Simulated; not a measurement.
# Two runs on YZr7O16

System: YZr7O16 (defect cell, 24 atoms in the cell, total charge −1).
Method of run 1: DFT PBE, scalar-relativistic, plane waves, PAW, no spin polarisation.

The structure derives from a Materials Project entry. Text and figures count atoms from 1; the logs count them from 0 in places.

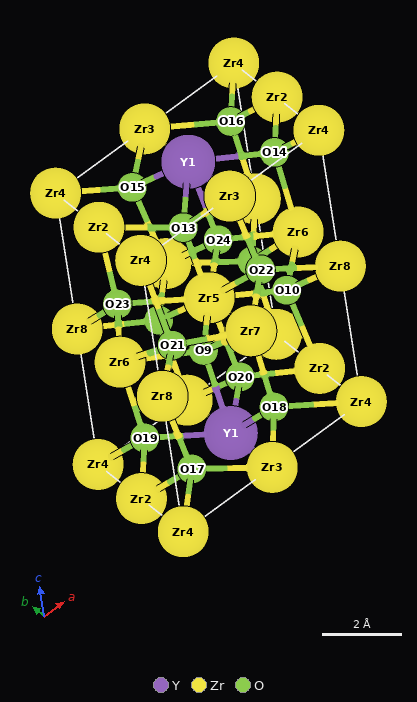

**Figure 1.** The structure as given in the input (ball-and-stick view of the cell of the calculation, seen slightly off an axis; atoms are numbered from 1 in the order of the input). An atom can appear more than once, as a periodic image.

The input, run 1:
```yaml
crystal:
  lattice:
    - [-5.1158283576, -5.1158283576, 0.0]
    - [-5.1158283576, 0.0, -5.1158283576]
    - [0.0, -5.1158283576, -5.1158283576]
  atoms:
    - { symbol: "Y", position: [0.5011721626, 0.4900753439, 0.0034627085] }
    - { symbol: Zr, position: [1.0017536966, 0.4955479198, 0.0002733188] }
    - { symbol: Zr, position: [0.4985561428, 0.9987862297, -0.0001449536] }
    - { symbol: Zr, position: [0.9977688834, 0.9948651787, 0.0040591163] }
    - { symbol: Zr, position: [0.5027312071, 0.4993644373, 0.4992518236] }
    - { symbol: Zr, position: [1.0015783822, 0.4957632471, 0.5030970475] }
    - { symbol: Zr, position: [0.4986723518, 0.9987927641, 0.5031826823] }
    - { symbol: Zr, position: [1.0000330414, 0.997314185, 0.5015750588] }
    - { symbol: O, position: [0.387824823, 0.3799367903, 0.3895591283] }
    - { symbol: O, position: [0.8454109425, 0.3571385056, 0.3977696045] }
    - { symbol: O, position: [0.3596534467, 0.8421551088, 0.3999807458] }
    - { symbol: O, position: [0.8963563129, 0.8959886749, 0.3467724663] }
    - { symbol: O, position: [0.3847138727, 0.385093936, 0.8425834105] }
    - { symbol: O, position: [0.8838741334, 0.3339395256, 0.8930042] }
    - { symbol: O, position: [0.3462730779, 0.8820615785, 0.8860125341] }
    - { symbol: O, position: [0.8982897031, 0.8944579125, 0.861200467] }
    - { symbol: O, position: [0.1459986266, 0.1420071554, 0.1278733285] }
    - { symbol: O, position: [0.5941101471, 0.1035816333, 0.1506792571] }
    - { symbol: O, position: [0.1030186243, 0.594059609, 0.150671793] }
    - { symbol: O, position: [0.6498809826, 0.6432278987, 0.1011427113] }
    - { symbol: O, position: [0.1451073451, 0.1432885161, 0.5838550802] }
    - { symbol: O, position: [0.6263496789, 0.0805240958, 0.6472949441] }
    - { symbol: O, position: [0.0822392062, 0.624009567, 0.6466686712] }
    - { symbol: O, position: [0.6486274893, 0.6459484143, 0.6065466664] }
  host:
    lattice:
      - [0.0, 2.5579141788, 2.5579141788]
      - [2.5579141788, 0.0, 2.5579141788]
      - [2.5579141788, 2.5579141788, 0.0]
    atoms:
      - { symbol: Zr, position: [0.0, 0.0, 0.0] }
      - { symbol: O, position: [0.25, 0.25, 0.25] }
      - { symbol: O, position: [0.75, 0.75, 0.75] }
total_charge: -1
basis:
  ecutwfc: 420
  xc_grid: 2
kpoints:
  mp_grid: { grid: [2, 2, 2], shift: [0.0, 0.0, 0.0] }
hamiltonian:
  xc: pbe
scf:
  occupations: { method: gaussian, width: 0.01 }
output:
  forces: true
  stress: false
  eigenvalues: true
  charged_corrections:
    defect_position: [0.5, 0.5, 0.0]
    epsilon: [[48.3206, 0.0, 0.0], [0.0, 48.3206, 0.0], [0.0, 0.0, 48.3206]]
  write_density: true
  write_potential: true
  elf: true
  volumetric_format: npy
relax:
  adjacent_minimum: "off"
  f_tol: 0.025
  max_steps: 45
```

Launched with:
```bash
dft run input.yaml --threads 4 --pin off --max-ram 10240MiB --backend cpu --events-out ev --progress --plain --runs-dir out
```

Hardware: 4 threads of Intel Xeon @ 2.50GHz (Skylake/Cascade Lake), 32 GiB of memory available, shared host.

Output, shortened to warnings, some set-up lines, iterations and results (run 1):
```
Basis set: ecut = 420 eV, 5209 PW (Γ), exchange–correlation on 100×100×100 points (8 copies of the dense FFT grid, shifted against one another)
Symmetry: 1 space group operations
k-points: 8
Initial density: superposition of atomic densities (neutral atoms scaled as one to the charged cell's electrons: chi_scale 0, normalization atom), corrected by the library's trained network
[...]
SCF iter   1: F=—  HF=-42242.437960 eV  |F-HF|=—  |Δ(HF+E_count)|=         —  Δρ=8.22e-3  dr2=1.39e-1  ethr=1.77e-3  ⟨swp⟩=5.1  Hψ=3524  notcnv=0  defer=60
SCF iter   2: F=—  HF=-42242.396032 eV  |F-HF|=—  |Δ(HF+E_count)|=   4.19e-2  Δρ=3.10e-3  dr2=2.91e-2  ethr=7.26e-5  ⟨swp⟩=2.5  Hψ=1722  notcnv=0  defer=144
SCF iter   3: F=—  HF=-42242.389530 eV  |F-HF|=—  |Δ(HF+E_count)|=   6.50e-3  Δρ=1.56e-3  dr2=6.17e-3  ethr=1.52e-5  ⟨swp⟩=3.0  Hψ=1675  notcnv=0  defer=144
SCF iter   4: F=—  HF=-42242.388251 eV  |F-HF|=—  |Δ(HF+E_count)|=   1.28e-3  Δρ=4.54e-4  dr2=5.13e-4  ethr=3.21e-6  ⟨swp⟩=2.0  Hψ=1353  notcnv=0  defer=144
SCF iter   5: F=—  HF=-42242.388562 eV  |F-HF|=—  |Δ(HF+E_count)|=   3.10e-4  Δρ=1.29e-4  dr2=4.19e-5  ethr=2.67e-7  ⟨swp⟩=2.0  Hψ=1185  notcnv=0  defer=144
[... 19 lines ...]
SCF iter   2: F=—  HF=-42242.447717 eV  |F-HF|=—  |Δ(HF+E_count)|=   2.48e-4  Δρ=1.49e-5  dr2=7.26e-7  ethr=1.47e-9  ⟨swp⟩=2.0  Hψ=1544  notcnv=0
SCF iter   3: F=—  HF=-42242.447717 eV  |F-HF|=—  |Δ(HF+E_count)|=   2.02e-7  Δρ=9.04e-6  dr2=3.01e-7  ethr=3.78e-10  ⟨swp⟩=2.0  Hψ=1172  notcnv=0
SCF iter   4: F=-42242.447717 eV  HF=-42242.447717 eV  |F-HF|=9.82e-10  |Δ(HF+E_count)|=   2.09e-7  Δρ=2.30e-6  dr2=1.01e-8  ethr=5.21e-11  ⟨swp⟩=7.0  Hψ=5935  notcnv=0
SCF 4 converged in 4 iterations: F = -42242.447717 eV  dr2 = 1.01e-8
relax step   4: F+E_penalty+E_count = -42242.44771710 eV  Δ(F+E_penalty+E_count) = -1.250e-6 eV  max|allowed force component| = 1.410e-2 eV/Å  Δτ_max = 0.0000 Å  (4 SCF …
SCF converged after 4 iterations
Free energy (F): -42242.447717 eV
Harris-Foulkes:  -42242.447717 eV  (|F-HF|=9.82e-10)
Internal energy: -42242.447717 eV  (E = F + TS)
E sigma→0 (E₀):  -42242.447717 eV
Fermi energy:    13.379699 eV
--- Per-component energies (eV) ---
  E_band       = -495.596864
  E_kinetic    = 5510.950356
  E_local      = -9235.129465  (includes V_loc(G=0)·N_el)
  E_nonlocal   = 1349.545516
  E_hartree    = 3074.613741
  E_xc         = -2522.207559
  E_vxc        = -3090.465113  (∫ρ·V_xc dr)
  E_paw        = -26028.096789  (= ΣΔE_a)
  E_vpaw       = -1179.765257  (= ΣTr[D̂ρ^β])
  E_aug_tail   = 0.040080  (compensation charges beyond the density's cutoff)
  E_ewald      = -14392.163597
  E_smearing   = -0.000000  (= −TS)
  E_closure    = 0.000000  (closes the sum)
  E_deformation_potential = -21.381829  (in the stress; not in F)
  Σ components = -42242.447717   (vs F -42242.447717, Δ=0.00e0)
--- Forces (eV/Å), atoms counted from 1 ---
  atom   1  Y     -0.00039432     0.00180686    -0.00261232
  atom   2  Zr    -0.00168576     0.00225940     0.00500111
  atom   3  Zr     0.00025489     0.00557029    -0.00152400
  atom   4  Zr    -0.00470153     0.00110824    -0.00295292
  atom   5  Zr     0.00401934     0.00570425    -0.00512658
  atom   6  Zr    -0.00240862    -0.00539092    -0.00475429
  atom   7  Zr     0.00050067     0.00106442    -0.00470639
  atom   8  Zr     0.00157397     0.00097172    -0.00138507
  atom   9  O      0.00919446     0.00612868     0.00464542
  atom  10  O     -0.01251748    -0.01160170     0.01288504
  atom  11  O     -0.00830962     0.00782784    -0.00831009
  atom  12  O      0.01110625    -0.01177396    -0.01138243
  atom  13  O      0.01051776    -0.00740126    -0.00455797
  atom  14  O     -0.00971987     0.00711553    -0.00581696
  atom  15  O     -0.01073427    -0.00849835     0.00742805
  atom  16  O      0.01252152     0.01046600     0.01410061
  atom  17  O      0.00492768     0.00421856     0.00642453
  atom  18  O     -0.01134842    -0.00118191     0.00036890
  atom  19  O     -0.01329335    -0.00393309     0.00431709
  atom  20  O      0.01354243     0.00444237     0.00017021
  atom  21  O      0.00538187    -0.00991531    -0.00045353
  atom  22  O     -0.00499524     0.00607189    -0.00236728
  atom  23  O     -0.00617980    -0.00496726     0.00414471
  atom  24  O      0.01273036    -0.00008598    -0.00354302
  max |Σ_I F_I| component: 1.71e-5 eV/Å
--- Charged-cell corrections in eV (Makov–Payne, q = -1.000 e, ε = 48.321) ---
  F (periodic)     = -42242.447717  (uncorrected; the corrections below are reported, never added to it)
  E_corr1          = +0.066768  (monopole, q²α_M/2εL)
[...]
```

For run 2 the input was changed thus:
```diff
-total_charge: -1
+total_charge: 1
```

What does this change do to the results?

The total energies belong to different systems, so their difference says nothing on which is more stable or more accurate. The gap of 4.05 eV on the mesh closes. A charged cell is computed with a uniform neutralising background, so its energy and pressure depend on the cell and aren't those of a real crystal. The SCF takes 99 iterations over all geometry steps against 21. On the same kind of shared host run 2 took about 2.8 times as long.

Output, shortened to warnings, some set-up lines, iterations and results (run 2):
```
Basis set: ecut = 420 eV, 5209 PW (Γ), exchange–correlation on 100×100×100 points (8 copies of the dense FFT grid, shifted against one another)
Symmetry: 1 space group operations
k-points: 8
Initial density: superposition of atomic densities (neutral atoms scaled as one to the charged cell's electrons: chi_scale 0, normalization atom), corrected by the library's trained network
[...]
SCF iter   1: F=—  HF=-42264.933248 eV  |F-HF|=—  |Δ(HF+E_count)|=         —  Δρ=1.24e-2  dr2=2.67e-1  ethr=1.77e-3  ⟨swp⟩=5.1  Hψ=3454  notcnv=0  defer=92
SCF iter   2: F=—  HF=-42264.867630 eV  |F-HF|=—  |Δ(HF+E_count)|=   6.56e-2  Δρ=7.11e-3  dr2=6.33e-2  ethr=1.40e-4  ⟨swp⟩=3.0  Hψ=1959  notcnv=0  defer=136
SCF iter   3: F=—  HF=-42264.852956 eV  |F-HF|=—  |Δ(HF+E_count)|=   1.47e-2  Δρ=2.07e-3  dr2=1.41e-2  ethr=3.33e-5  ⟨swp⟩=3.0  Hψ=1665  notcnv=0  defer=136
SCF iter   4: F=—  HF=-42264.851940 eV  |F-HF|=—  |Δ(HF+E_count)|=   1.02e-3  Δρ=1.48e-3  dr2=8.36e-3  ethr=7.42e-6  ⟨swp⟩=1.8  Hψ=940  notcnv=0  defer=136
SCF iter   5: F=—  HF=-42264.851640 eV  |F-HF|=—  |Δ(HF+E_count)|=   3.00e-4  Δρ=1.15e-3  dr2=5.05e-3  ethr=4.40e-6  ⟨swp⟩=1.1  Hψ=836  notcnv=0  defer=136
[... 105 lines ...]
SCF iter  10: F=—  HF=-42265.138474 eV  |F-HF|=—  |Δ(HF+E_count)|=   4.82e-9  Δρ=6.95e-6  dr2=1.76e-7  ethr=2.67e-10  ⟨swp⟩=2.0  Hψ=1169  notcnv=0  defer=135
SCF iter  11: F=—  HF=-42265.138474 eV  |F-HF|=—  |Δ(HF+E_count)|=   7.22e-9  Δρ=5.28e-6  dr2=1.01e-7  ethr=5.26e-11  ⟨swp⟩=14.2  Hψ=6295  notcnv=0
SCF iter  12: F=-42265.138474 eV  HF=-42265.138474 eV  |F-HF|=3.27e-8  |Δ(HF+E_count)|=   9.79e-9  Δρ=2.93e-6  dr2=3.63e-8  ethr=5.26e-11  ⟨swp⟩=7.0  Hψ=5102  notcnv=0
SCF 8 converged in 12 iterations: F = -42265.138474 eV  dr2 = 3.63e-8
relax step   8: F+E_penalty+E_count = -42265.13847426 eV  Δ(F+E_penalty+E_count) = -6.447e-3 eV  max|allowed force component| = 2.430e-2 eV/Å  Δτ_max = 0.0283 Å  (12 SCF …
SCF converged after 12 iterations
Free energy (F): -42265.138474 eV
Harris-Foulkes:  -42265.138474 eV  (|F-HF|=3.27e-8)
Internal energy: -42265.136549 eV  (E = F + TS)
E sigma→0 (E₀):  -42265.137512 eV
Entropy (-TS):   -0.001925 eV (-0.080 meV/atom)
Fermi energy:    11.430566 eV
--- Per-component energies (eV) ---
  E_band       = -524.851482
  E_kinetic    = 5451.039070
  E_local      = -9132.260610  (includes V_loc(G=0)·N_el)
  E_nonlocal   = 1342.119722
  E_hartree    = 3020.525373
  E_xc         = -2496.476457
  E_vxc        = -3056.557547  (∫ρ·V_xc dr)
  E_paw        = -26019.947126  (= ΣΔE_a)
  E_vpaw       = -1170.281371  (= ΣTr[D̂ρ^β])
  E_aug_tail   = 0.039514  (compensation charges beyond the density's cutoff)
  E_ewald      = -14430.176036
  E_smearing   = -0.001925  (= −TS)
  E_closure    = 0.000000  (closes the sum)
  E_deformation_potential = 21.381829  (in the stress; not in F)
  Σ components = -42265.138474   (vs F -42265.138474, Δ=0.00e0)
--- Forces (eV/Å), atoms counted from 1 ---
  atom   1  Y      0.00212501    -0.00065369    -0.00175649
  atom   2  Zr     0.00118581    -0.00273901     0.00434743
  atom   3  Zr     0.00075275     0.00491847    -0.00390082
  atom   4  Zr    -0.00633115    -0.00054638    -0.00165644
  atom   5  Zr     0.00691187     0.00067745    -0.00022036
  atom   6  Zr    -0.00002522    -0.00538103     0.00207416
  atom   7  Zr    -0.00051639     0.00275761    -0.00401015
  atom   8  Zr    -0.00213989     0.00049078     0.00053390
  atom   9  O     -0.00809529    -0.00171965    -0.00678461
  atom  10  O     -0.01750212     0.01002076    -0.00896092
  atom  11  O     -0.01902305    -0.01181221     0.01270940
  atom  12  O      0.02323086     0.01200593     0.01530796
  atom  13  O     -0.00314657     0.00547992     0.00240676
  atom  14  O     -0.00507537    -0.00227590    -0.00670035
  atom  15  O      0.00127409    -0.00455099    -0.00280712
  atom  16  O      0.02430443    -0.00852136    -0.00744664
  atom  17  O      0.00107858     0.00806097     0.00783514
  atom  18  O     -0.01321658     0.00160566     0.00688993
  atom  19  O     -0.00600626     0.00529740     0.00519328
  atom  20  O      0.01380943    -0.00624946    -0.00299685
  atom  21  O      0.00226148    -0.01168243    -0.01500281
  atom  22  O     -0.00502303     0.00974393    -0.01027696
  atom  23  O     -0.00921617    -0.00787154     0.00686052
  atom  24  O      0.01837964     0.00294301     0.00836582
  max |Σ_I F_I| component: 3.76e-6 eV/Å
--- Charged-cell corrections in eV (Makov–Payne, q = +1.000 e, ε = 48.321) ---
  F (periodic)     = -42265.138474  (uncorrected; the corrections below are reported, never added to it)
  E_corr1          = +0.066768  (monopole, q²α_M/2εL)
[...]
```

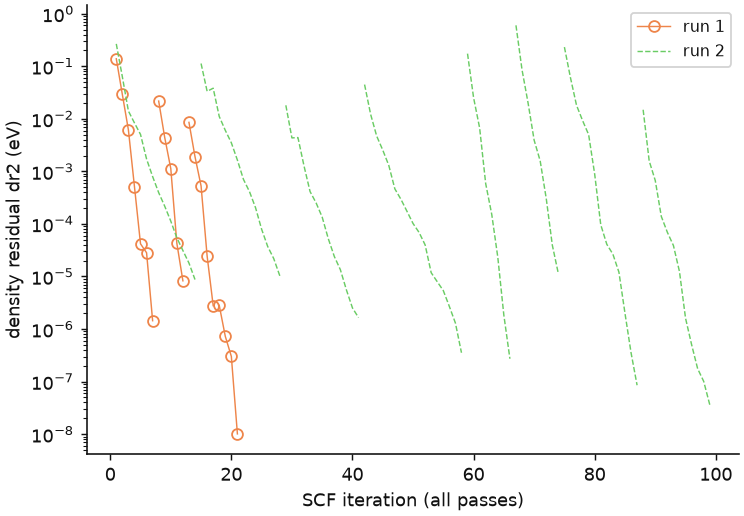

**Figure 2.** Convergence of the two runs: density residual dr2 against the SCF iteration. A break in a curve parts two SCF passes. Run 1 takes 21 iterations in all, and run 2 takes 99.

The two runs side by side:

| quantity | run 1 | run 2 |
| --- | --- | --- |
| outcome | converged | converged |
| free energy per atom (eV) | −1760.1020 | −1761.0474 |
| gap on the mesh (eV) | 4.05 | 0.00 |
| largest force (eV/Å) | 0.022 | 0.030 |
| SCF iterations | 21 | 99 |
| irreducible k-points | 8 | 8 |
| wall time (shared host) | 17 s | 48 s |

For both runs: The cell is charged and computed with a neutralising background, so its energy and pressure depend on the cell and aren't those of a real crystal. For run 2: The k-point mesh may be coarse for a cell of this size, so the results may not be converged.
